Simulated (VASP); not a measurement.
**Geometry relaxation, with input and output: Ge (part 2 of 2)**

The same run, continued: Ge (2 atoms in the cell); Kohn-Sham DFT of a periodic cell, r2SCAN, VASP PAW PBE potentials, recommended, no spin polarisation (VASP 6.6.1); cutoff 520 eV, 12×12×12 k-mesh, Gaussian smearing of 0.02 eV. The structure derives from a Materials Project entry.

Geometry of the input (Å; fractional positions):
```
-2.5745  2.5745  1.3974
2.5745  -2.5745  1.3974
2.5745  2.5745  -1.3974
Ge 0.2500  0.7500  0.5000
Ge 0.5000  0.5000  0.0000
```

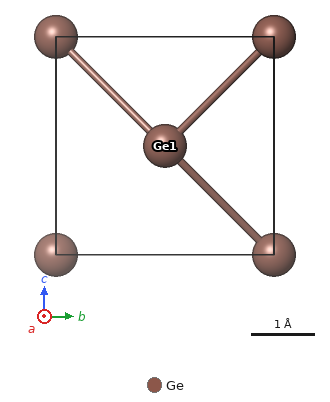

**Figure 1.** The geometry at step 2 of the log (ball-and-stick view of the reduced cell, along the a axis; atoms are numbered from 1 in the order of the input).

## Parts of OUTCAR, continued
```
 Gauss-broadening in eV      SIGMA  =   0.02
  energy-cutoff  :      520.00
  volume of cell :       37.05
 maximum number of plane-waves:      1029
 NGX is ok and might be reduce to    30
   NGX = 15   NGY = 15   NGZ = 15

--------------------------------------- Ionic step        1  -------------------------------------------

 number of electron      28.0000028 magnetization

 Free energy of the ion-electron system (eV)
  ---------------------------------------------------
  ext. energy  EPLUGINS =         0.00000000
  ---------------------------------------------------
  free energy    TOTEN  =       -27.02770973 eV

  energy without entropy =      -27.02743923  energy(sigma->0) =      -27.02757448

------------------------ aborting loop because EDIFF is reached ----------------------------------------

  FORCE on cell =-STRESS in cart. coord.  units (eV):
  Direction    XX          YY          ZZ          XY          YZ          ZX
  --------------------------------------------------------------------------------------
  -------------------------------------------------------------------------------------
  Total       -0.0123775     -0.0123775      0.2797780      0.0000000      0.0000000      0.0000000
  in kB       -0.5352753     -0.5352753     12.0992159      0.0000000      0.0000000      0.0000000
  external PRESSURE =    -129.3237783 kB  Pullay stress =     133.0000000 kB

 VOLUME and BASIS-vectors are now :
 -----------------------------------------------------------------------------
  energy-cutoff  :      520.00
  volume of cell :       37.05
      direct lattice vectors                 reciprocal lattice vectors
    -2.574489720  2.574489720  1.397412640     0.000000000  0.194213244  0.357804120
     2.574489720 -2.574489720  1.397412640     0.194213244  0.000000000  0.357804120
     2.574489720  2.574489720 -1.397412640     0.194213244  0.194213244  0.000000000

 POSITION                                       TOTAL-FORCE (eV/Angst)
 -----------------------------------------------------------------------------------
      2.57449      0.00000      0.69871         0.000000     -0.000000      0.000000
      0.00000      0.00000      1.39741        -0.000000      0.000000     -0.000000
 -----------------------------------------------------------------------------------
    total drift:                                0.000000     -0.000000      0.000000

  FREE ENERGIE OF THE ION-ELECTRON SYSTEM (eV)
  ---------------------------------------------------
  free  energy   TOTEN  =       -27.0277097262 eV

  energy  without entropy=      -27.0274392285  energy(sigma->0) =      -27.02757448

  enthalpy is  TOTEN    =       -23.9522641844 eV   P V=        3.0754455418

--------------------------------------- Ionic step        2  -------------------------------------------

 number of electron      27.9999989 magnetization

------------------------ aborting loop because EDIFF is reached ----------------------------------------

  FORCE on cell =-STRESS in cart. coord.  units (eV):
  Direction    XX          YY          ZZ          XY          YZ          ZX
  --------------------------------------------------------------------------------------
  -------------------------------------------------------------------------------------
  Total        5.7854853      5.7854853      5.2535833      0.0000000      0.0000000      0.0000000
  in kB      313.2095576    313.2095576    284.4139097      0.0000000      0.0000000      0.0000000
  external PRESSURE =     170.6110083 kB  Pullay stress =     133.0000000 kB

 VOLUME and BASIS-vectors are now :
 -----------------------------------------------------------------------------
  energy-cutoff  :      520.00
  volume of cell :       29.59
      direct lattice vectors                 reciprocal lattice vectors
    -2.382735573  2.382735573  1.303177825     0.000000000  0.209842840  0.383677492
     2.382735573 -2.382735573  1.303177825     0.209842840  0.000000000  0.383677492
     2.382735573  2.382735573 -1.303177825     0.209842840  0.209842840  0.000000000

 POSITION                                       TOTAL-FORCE (eV/Angst)
 -----------------------------------------------------------------------------------
      2.38274      0.00000      0.65159        -0.000000      0.000000      0.000000
      0.00000      0.00000      1.30318         0.000000     -0.000000     -0.000000
 -----------------------------------------------------------------------------------
    total drift:                                0.000000     -0.000000      0.000000

  FREE ENERGIE OF THE ION-ELECTRON SYSTEM (eV)
  ---------------------------------------------------
  free  energy   TOTEN  =       -26.4423960766 eV

  energy  without entropy=      -26.4421653761  energy(sigma->0) =      -26.44228073

  enthalpy is  TOTEN    =       -23.9856717374 eV   P V=        2.4567243392

--------------------------------------- Ionic step        3  -------------------------------------------

 number of electron      28.0000009 magnetization

------------------------ aborting loop because EDIFF is reached ----------------------------------------

  FORCE on cell =-STRESS in cart. coord.  units (eV):
  Direction    XX          YY          ZZ          XY          YZ          ZX
  --------------------------------------------------------------------------------------
  -------------------------------------------------------------------------------------
  Total        2.6744354      2.6744354      2.6576439      0.0000000      0.0000000      0.0000000
  in kB      130.4138325    130.4138325    129.5950265      0.0000000      0.0000000      0.0000000
  external PRESSURE =      -2.8591029 kB  Pullay stress =     133.0000000 kB

 VOLUME and BASIS-vectors are now :
 -----------------------------------------------------------------------------
  energy-cutoff  :      520.00
  volume of cell :       32.86
      direct lattice vectors                 reciprocal lattice vectors
    -2.470195737  2.470195737  1.346158864     0.000000000  0.202413109  0.371427187
     2.470195737 -2.470195737  1.346158864     0.202413109  0.000000000  0.371427187
     2.470195737  2.470195737 -1.346158864     0.202413109  0.202413109  0.000000000

 POSITION                                       TOTAL-FORCE (eV/Angst)
 -----------------------------------------------------------------------------------
      2.47020      0.00000      0.67308         0.000000      0.000000      0.000000
      0.00000      0.00000      1.34616        -0.000000     -0.000000     -0.000000
 -----------------------------------------------------------------------------------
    total drift:                                0.000000     -0.000000      0.000000

  FREE ENERGIE OF THE ION-ELECTRON SYSTEM (eV)
  ---------------------------------------------------
  free  energy   TOTEN  =       -26.8684995681 eV

  energy  without entropy=      -26.8681695132  energy(sigma->0) =      -26.86833454

  enthalpy is  TOTEN    =       -24.1410288235 eV   P V=        2.7274707446

--------------------------------------- Ionic step        4  -------------------------------------------

 number of electron      28.0000011 magnetization

------------------------ aborting loop because EDIFF is reached ----------------------------------------

  FORCE on cell =-STRESS in cart. coord.  units (eV):
  Direction    XX          YY          ZZ          XY          YZ          ZX
  --------------------------------------------------------------------------------------
  -------------------------------------------------------------------------------------
  Total        2.7272849      2.7272849      2.7126684      0.0000000     -0.0000000      0.0000000
  in kB      133.3173422    133.3173422    132.6028438      0.0000000     -0.0000000      0.0000000
  external PRESSURE =       0.0791760 kB  Pullay stress =     133.0000000 kB

 VOLUME and BASIS-vectors are now :
 -----------------------------------------------------------------------------
  energy-cutoff  :      520.00
  volume of cell :       32.78
      direct lattice vectors                 reciprocal lattice vectors
    -2.468109857  2.468109857  1.345133788     0.000000000  0.202584175  0.371710238
     2.468109857 -2.468109857  1.345133788     0.202584175  0.000000000  0.371710238
     2.468109857  2.468109857 -1.345133788     0.202584175  0.202584175  0.000000000

 POSITION                                       TOTAL-FORCE (eV/Angst)
 -----------------------------------------------------------------------------------
      2.46811      0.00000      0.67257        -0.000000      0.000000     -0.000000
      0.00000      0.00000      1.34513         0.000000     -0.000000      0.000000
 -----------------------------------------------------------------------------------
    total drift:                                0.000000     -0.000000      0.000000

  FREE ENERGIE OF THE ION-ELECTRON SYSTEM (eV)
  ---------------------------------------------------
  free  energy   TOTEN  =       -26.8619084775 eV

  energy  without entropy=      -26.8616126098  energy(sigma->0) =      -26.86176054

  enthalpy is  TOTEN    =       -24.1411154595 eV   P V=        2.7207930180

--------------------------------------- Ionic step        5  -------------------------------------------

 number of electron      28.0000011 magnetization

 Free energy of the ion-electron system (eV)
  ---------------------------------------------------
  ext. energy  EPLUGINS =         0.00000000
  ---------------------------------------------------
  free energy    TOTEN  =       -26.86185051 eV

  energy without entropy =      -26.86154471  energy(sigma->0) =      -26.86169761

 E-fermi :   8.2231     XC(G=0): -13.1089     alpha+bet :-14.3887

 val. band max:        8.2195584769   @ k =   0.1667   0.0833  -0.0000
 cond. band min:       8.2341230409   @ k =  -0.2500   0.1667  -0.0000
 fundamental gap:      0.0145645640
 Fermi energy:         8.2230514332

 k-point     1 :       0.0000    0.0000    0.0000
  band No.  band energies     occupation
      1     -17.5249      2.00000
      2     -17.4521      2.00000
      3     -17.4182      2.00000
      4     -17.4125      2.00000
      5     -17.2487      2.00000
      6     -17.2487      2.00000
      7     -17.2404      2.00000
      8     -17.2404      2.00000
      9     -17.1449      2.00000
     10     -17.0570      2.00000
     11      -6.9681      2.00000
     12       4.5202      2.00000
     13       5.2184      2.00000
     14       5.2185      2.00000
     15      11.6037      0.00000
     16      17.0408      0.00000
     17      17.0409      0.00000
     18      17.6859      0.00000

 k-point     2 :       0.0833    0.0000    0.0000
  band No.  band energies     occupation
      1     -17.5210      2.00000
      2     -17.4389      2.00000
      3     -17.4125      2.00000
      4     -17.3956      2.00000
      5     -17.2609      2.00000
      6     -17.2592      2.00000
      7     -17.2404      2.00000
      8     -17.2399      2.00000
      9     -17.1474      2.00000
     10     -17.0615      2.00000
     11      -6.7720      2.00000
     12       3.9134      2.00000
     13       5.2158      2.00000
     14       6.1901      2.00000
     15      11.9673      0.00000
     16      15.7012      0.00000
     17      16.2432      0.00000
     18      16.8327      0.00000

 k-point     3 :       0.1667    0.0000   -0.0000
  band No.  band energies     occupation
      1     -17.5089      2.00000
      2     -17.4056      2.00000
      3     -17.3969      2.00000
      4     -17.3561      2.00000
      5     -17.2855      2.00000
      6     -17.2703      2.00000
      7     -17.2488      2.00000
      8     -17.2488      2.00000
      9     -17.1544      2.00000
     10     -17.0732      2.00000
     11      -6.1830      2.00000
     12       3.4102      2.00000
     13       5.2557      2.00000
     14       7.7498      2.00000
     15      12.6975      0.00000
     16      12.9749      0.00000
     17      13.5939      0.00000
     18      15.4459      0.00000

 k-point     4 :       0.2500    0.0000   -0.0000
  band No.  band energies     occupation
      1     -17.4915      2.00000
      2     -17.3775      2.00000
      3     -17.3736      2.00000
      4     -17.3316      2.00000
      5     -17.3117      2.00000
      6     -17.2643      2.00000
      7     -17.2631      2.00000
      8     -17.2419      2.00000
      9     -17.1654      2.00000
     10     -17.0887      2.00000
     11      -5.2012      2.00000
     12       3.2452      2.00000
     13       5.4218      2.00000
     14       8.7761      0.00000
     15      10.2292      0.00000
     16      11.1486      0.00000
     17      13.8918      0.00000
     18      14.2793      0.00000

 k-point     5 :       0.3333   -0.0000    0.0000
  band No.  band energies     occupation
      1     -17.4753      2.00000
      2     -17.3714      2.00000
      3     -17.3617      2.00000
      4     -17.3478      2.00000
      5     -17.3205      2.00000
      6     -17.2814      2.00000
      7     -17.2333      2.00000
      8     -17.1942      2.00000
      9     -17.1788      2.00000
     10     -17.1054      2.00000
     11      -3.8338      2.00000
     12       3.3119      2.00000
     13       5.7477      2.00000
     14       6.1911      2.00000
     15       8.8758      0.00000
     16      11.9053      0.00000
     17      12.5529      0.00000
     18      13.5621      0.00000

 [... the levels of 18 k-points are left out ...]

 k-point    24 :      -0.4167    0.1667    0.0000
  band No.  band energies     occupation
      1     -17.4596      2.00000
      2     -17.3876      2.00000
      3     -17.3708      2.00000
      4     -17.3438      2.00000
      5     -17.3016      2.00000
      6     -17.2762      2.00000
      7     -17.2323      2.00000
      8     -17.2158      2.00000
      9     -17.1934      2.00000
     10     -17.1242      2.00000
     11      -4.3145      2.00000
     12       0.8004      2.00000
     13       5.6411      2.00000
     14       8.0409      2.00000
     15      10.4115      0.00000
     16      11.9188      0.00000
     17      12.3565      0.00000
     18      15.5710      0.00000

 [... further k-points ...]

------------------------ aborting loop because EDIFF is reached ----------------------------------------

  FORCE on cell =-STRESS in cart. coord.  units (eV):
  Direction    XX          YY          ZZ          XY          YZ          ZX
  --------------------------------------------------------------------------------------
  -------------------------------------------------------------------------------------
  Total        2.7206133      2.7206133      2.7214616      0.0000000      0.0000000      0.0000000
  in kB      132.9941144    132.9941144    133.0355790      0.0000000      0.0000000      0.0000000
  external PRESSURE =       0.0079359 kB  Pullay stress =     133.0000000 kB

 VOLUME and BASIS-vectors are now :
 -----------------------------------------------------------------------------
  energy-cutoff  :      520.00
  volume of cell :       32.78
      direct lattice vectors                 reciprocal lattice vectors
    -2.468352752  2.468352752  1.344839772     0.000000000  0.202564240  0.371791503
     2.468352752 -2.468352752  1.344839772     0.202564240  0.000000000  0.371791503
     2.468352752  2.468352752 -1.344839772     0.202564240  0.202564240  0.000000000

 POSITION                                       TOTAL-FORCE (eV/Angst)
 -----------------------------------------------------------------------------------
      2.46835      0.00000      0.67242        -0.000000     -0.000000     -0.000000
      2.46835      2.46835      0.00000         0.000000      0.000000      0.000000
 -----------------------------------------------------------------------------------
    total drift:                                0.000000     -0.000000      0.000000

  FREE ENERGIE OF THE ION-ELECTRON SYSTEM (eV)
  ---------------------------------------------------
  free  energy   TOTEN  =       -26.8618505145 eV

  energy  without entropy=      -26.8615447108  energy(sigma->0) =      -26.86169761

  enthalpy is  TOTEN    =       -24.1411167653 eV   P V=        2.7207337492

 reached required accuracy - stopping structural energy minimisation
```

## CONTCAR
```
Ge
   1.00000000000000
    -2.4683527518571404    2.4683527518571404    1.3448397722773466
     2.4683527518571404   -2.4683527518571404    1.3448397722773466
     2.4683527518571404    2.4683527518571404   -1.3448397722773466
  Ge
     2
Direct
     0.2500000000000000    0.7500000000000000    0.5000000000000000
     0.5000000000000000    0.5000000000000000    1.0000000000000000

  0.00000000E+00  0.00000000E+00  0.00000000E+00
  0.00000000E+00  0.00000000E+00  0.00000000E+00
```

## Trajectory as extended XYZ (Å, eV, eV/Å), 5 frames, from step=0 to step=4
```
2
Lattice="-2.5745 2.5745 1.3974 2.5745 -2.5745 1.3974 2.5745 2.5745 -1.3974" Properties=species:S:1:pos:R:3:forces:R:3 step=0 energy=-27.02771
Ge    2.5745    0.0000    0.6987    0.0000   0.0000   0.0000
Ge    0.0000    0.0000    1.3974    0.0000   0.0000   0.0000
2
Lattice="-2.3827 2.3827 1.3032 2.3827 -2.3827 1.3032 2.3827 2.3827 -1.3032" Properties=species:S:1:pos:R:3:forces:R:3 step=1 energy=-26.44240
Ge    2.3827    0.0000    0.6516    0.0000   0.0000   0.0000
Ge    0.0000    0.0000    1.3032    0.0000   0.0000   0.0000
2
Lattice="-2.4702 2.4702 1.3462 2.4702 -2.4702 1.3462 2.4702 2.4702 -1.3462" Properties=species:S:1:pos:R:3:forces:R:3 step=2 energy=-26.86850
Ge    2.4702    0.0000    0.6731    0.0000   0.0000   0.0000
Ge    0.0000    0.0000    1.3462    0.0000   0.0000   0.0000
2
Lattice="-2.4681 2.4681 1.3451 2.4681 -2.4681 1.3451 2.4681 2.4681 -1.3451" Properties=species:S:1:pos:R:3:forces:R:3 step=3 energy=-26.86191
Ge    2.4681    0.0000    0.6726    0.0000   0.0000   0.0000
Ge    0.0000    0.0000    1.3451    0.0000   0.0000   0.0000
2
Lattice="-2.4684 2.4684 1.3448 2.4684 -2.4684 1.3448 2.4684 2.4684 -1.3448" Properties=species:S:1:pos:R:3:forces:R:3 step=4 energy=-26.86185
Ge    2.4684    0.0000    0.6724    0.0000   0.0000   0.0000
Ge    2.4684    2.4684    0.0000    0.0000   0.0000   0.0000
```

Run time: the r2SCAN cell relaxation behind this (2 atoms in its input) took 24 min (wall time) on one MPI rank of Intel Xeon 6975P-C (Granite Rapids). The command was `mpirun -np 1 vasp_std > vasp.out`. The host was shared with other jobs, which can slow a run.
